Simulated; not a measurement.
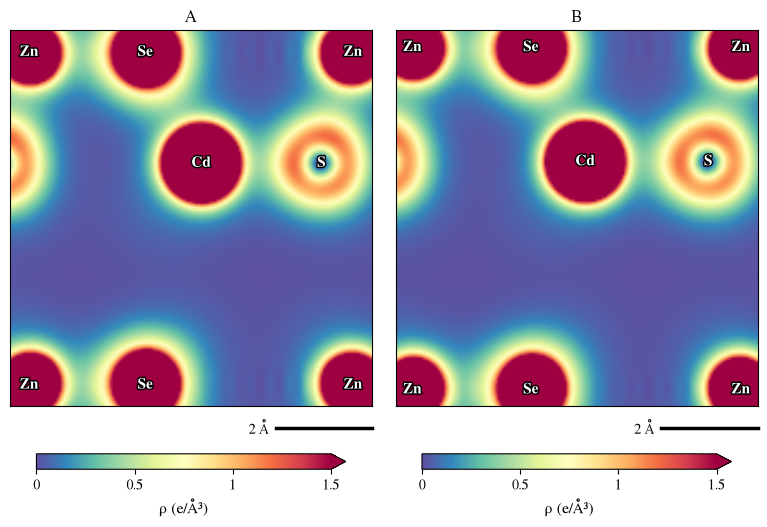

ZnCdSeS. The valence electron density of two cells that differ in size and shape, on the (110) plane of each (indices in the axes of the calculation cell), at one length scale and on one colour scale; one has 23.2 and the other 24.9 Å³ an atom.

Level of theory: DFT PBE, scalar-relativistic, plane waves, PAW.

The larger cell:

```
CELL_PARAMETERS angstrom
4.10752 0.00000 0.00000
-2.05376 3.55722 0.00000
0.00000 0.00000 6.82765
ATOMIC_POSITIONS crystal
Zn 0.33333 0.66667 0.99023
Cd 0.00000 0.00000 0.51677
Se 0.33333 0.66667 0.35341
S 0.00000 0.00000 0.89158
```

The smaller cell: a = 3.993 Å, b = 3.993 Å, c = 6.731 Å, α = 90.00°, β = 90.00°, γ = 120.00°.

Question: Which is the denser cell? Describe the effect of the change.

Answer: Panel A is the smaller cell, by 7 % in volume. From the larger cell to the smaller, Cd–S goes from 2.56 to 2.50 Å, and the density at its midpoint from 0.4 to 0.45 e/Å³; Zn–Se goes from 2.48 to 2.43 Å; Zn–S goes from 2.47 to 2.40 Å, and the density at its midpoint from 0.41 to 0.46 e/Å³; the pressure goes from −0.4 to 3.7 GPa; the Kohn–Sham gap goes from 0.60 eV to 0.68 eV.

Wall time of the runs with 4 atoms in the input: PBE relaxation, 2.8 min; PBE fixed-volume relaxation, 4.1 min. They ran on one thread of Arm Neoverse N1. Each time covers all that its run computed. The hosts were shared with other jobs. The program was a development build.
